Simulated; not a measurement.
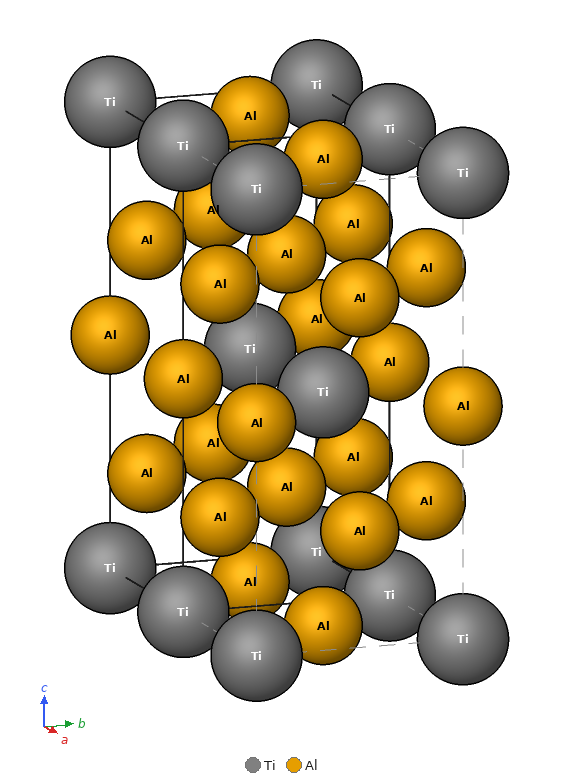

We look at a spheres-only model of the crystal slightly off an axis. The picture spans 2×1×1 cells, one conventional unit cell being drawn with solid lines. Cell: a = 3.824 Å, b = 3.939 Å, c = 8.564 Å, α = 90.00°, β = 90.00°, γ = 90.00°.

The solid is TiAl$_{3}$. The atoms follow space group Immm (No. 71); the Bravais lattice is body-centred orthorhombic. The cell holds 8 atoms (2 Ti, 6 Al), Z = 2.

Origin of the cell: a structure listed in the Materials Project. The cell was then strained or its atoms displaced on purpose. It went into a calculation with the program.

Time and hardware: the r2SCAN single point behind this (4 atoms in its input) took 91 s on one thread of Intel Xeon at 2.7 GHz, with a peak memory of 1.4 GiB. The host was shared, so the time is rough. The program was a development build.
